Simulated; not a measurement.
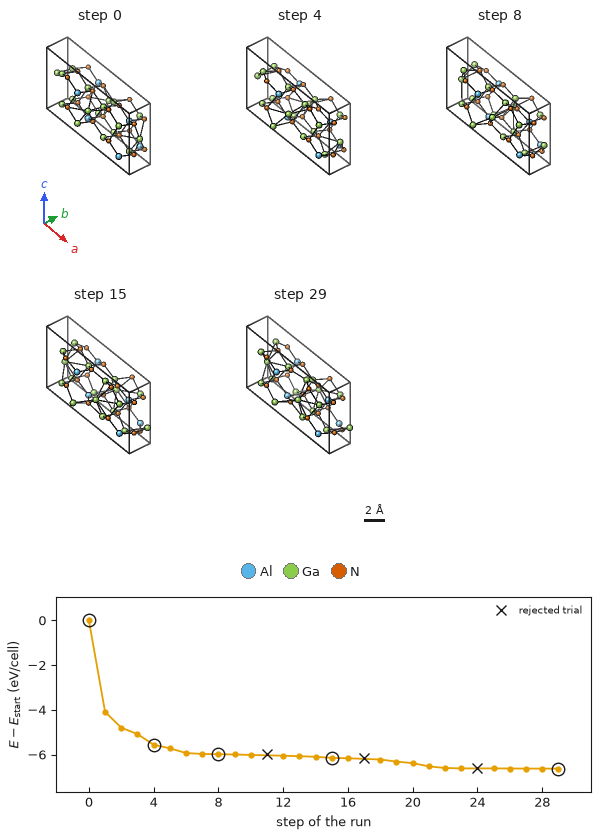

Frames of a relaxation of a defect cell of composition Al₂Ga₇N₈, marked on the history of the run. A ball-and-stick model of the conventional cell (2 times the calculation's cell) (origin shifted), seen slightly off an axis. Lengths and directions refer to the drawn axes.

Case: Ga interstitial, charge +0, atoms relaxed.

The calculation used DFT PBE, scalar-relativistic, plane waves, PAW.

The input:
```yaml
crystal:
  lattice:
    - [-4.5114331986, 4.5114331986, 0.0]
    - [0.0, 4.5114331986, -4.5114331986]
    - [-4.5114331986, 0.0, -4.5114331986]
  atoms:
    - { symbol: Al, position: [0.5, 0.5, 0.5] }
    - { symbol: Al, position: [0.0, 0.0, 0.0] }
    - { symbol: Ga, position: [0.0, 0.5, 0.5] }
    - { symbol: Ga, position: [0.5, 0.0, 0.0] }
    - { symbol: Ga, position: [0.0, 0.0, 0.5] }
    - { symbol: Ga, position: [0.5, 0.5, 0.0] }
    - { symbol: Ga, position: [0.0, 0.5, 0.0] }
    - { symbol: Ga, position: [0.5, 0.0, 0.5] }
    - { symbol: "N", position: [0.6221280822, 0.1336157533, 0.6221280822] }
    - { symbol: "N", position: [0.1221280822, 0.6336157533, 0.1221280822] }
    - { symbol: "N", position: [0.6221280822, 0.6221280822, 0.6221280822] }
    - { symbol: "N", position: [0.1221280822, 0.1221280822, 0.1221280822] }
    - { symbol: "N", position: [0.1336157533, 0.6221280822, 0.6221280822] }
    - { symbol: "N", position: [0.6336157533, 0.1221280822, 0.1221280822] }
    - { symbol: "N", position: [0.6221280822, 0.6221280822, 0.1336157533] }
    - { symbol: "N", position: [0.1221280822, 0.1221280822, 0.6336157533] }
    - { symbol: Ga, position: [0.3405073737, 0.9137902606, 0.3737333961], spin: 1.0 }
basis:
  ecutwfc: 420
  xc_grid: 2
kpoints:
  mp_grid: { grid: [2, 2, 2], shift: [0.0, 0.0, 0.0] }
hamiltonian:
  xc: pbe
scf:
  occupations: { method: gaussian, width: 0.02 }
output:
  forces: true
  stress: false
  eigenvalues: true
  populations: true
magnetization:
  spin_polarized: true
relax:
  adjacent_minimum: "off"
  f_tol: 0.02
  max_steps: 60
```

Run as
```bash
dft run input.yaml --threads 4 --pin off --max-ram 10240MiB --backend cpu --events-out ev --progress --plain --runs-dir out
```

> Describe the path.

The largest move is that of Ga17, 1.45 Å along [2 1 −1]. Largest moves by element: Ga 1.45 Å, N 0.34 Å, Al 0.21 Å. The lattice vectors keep their values. Among the contacts that change: N10–Ga17 3.752 → 2.142 Å, Al1–Ga17 2.159 → 3.619 Å, N13–Ga17 2.265 → 3.615 Å, N15–Ga17 2.407 → 3.659 Å. New near contacts form: Ga3–Ga17 (3.53 → 2.45 Å), N10–Ga17 (3.75 → 2.14 Å). Bond angles that change, for instance: N9–Ga8–Ga17 172.0° → 100.4°, N14–Ga17–N16 95.7° → 149.4°, N9–Ga5–Ga17 173.9° → 125.0°. After 26 accepted moves (29 points after the start) the energy has fallen by 6.626 eV per cell of the calculation. Largest force component: 12 eV/Å at the start, 0.01 eV/Å at the end. The line search rejected the trial steps at points 11, 17, 24 of the run, counted from 0. The program noted that the starting moments weren't kept. The run may lie on a higher electronic state than the lowest, so the end point isn't shown to be the ground-state structure. From step 0 to 4: Ga5 moves most (0.57 Å), energy −5.557 eV per cell of the calculation. From step 4 to 8: Ga17 moves most (0.53 Å), energy −0.426 eV per cell of the calculation. From step 8 to 15: Ga17 moves most (0.52 Å), energy −0.165 eV per cell of the calculation. From step 15 to 29: N14 moves most (0.34 Å), energy −0.478 eV per cell of the calculation.

Limits of the set-up: the k-point mesh may be coarse for a cell with partly filled bands; the periodic images lie only 6.4 Å apart, so the values are limited by the cell's size.

Cost: the PBE relaxation behind this (17 atoms in its input) needed 3.7 min on 4 threads of Arm Neoverse V1, with a peak memory of 1.2 GiB. The host was shared with other jobs. The program was a development build.
